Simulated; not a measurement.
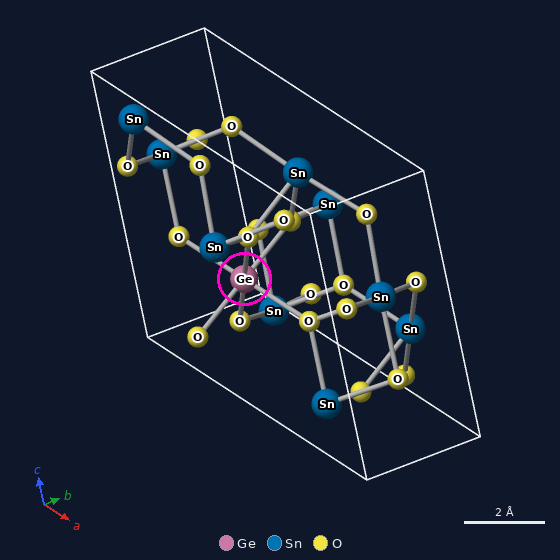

The figure gives a ball-and-stick picture of the atoms, viewed slightly off an axis. The outline marks the supercell. The host is SnO$_{2}$, in a cell of 24 sites, and the cell is neutral. A ring marks the defect's site.

### Where does the cell differ from the host, and how?

Germanium on a tin site (a substitutional impurity). It is bonded to six O in a distorted octahedral arrangement at about 2.0 Å.

The atoms were relaxed in the host's cell with the program, DFT PBE, scalar-relativistic, plane waves, PAW.

The PBE relaxation behind this (24 atoms in its input) took 17 s (wall time) on 8 threads of Arm Neoverse V2, with a peak memory of 1.6 GiB. The machine was shared, and the program was a development build.
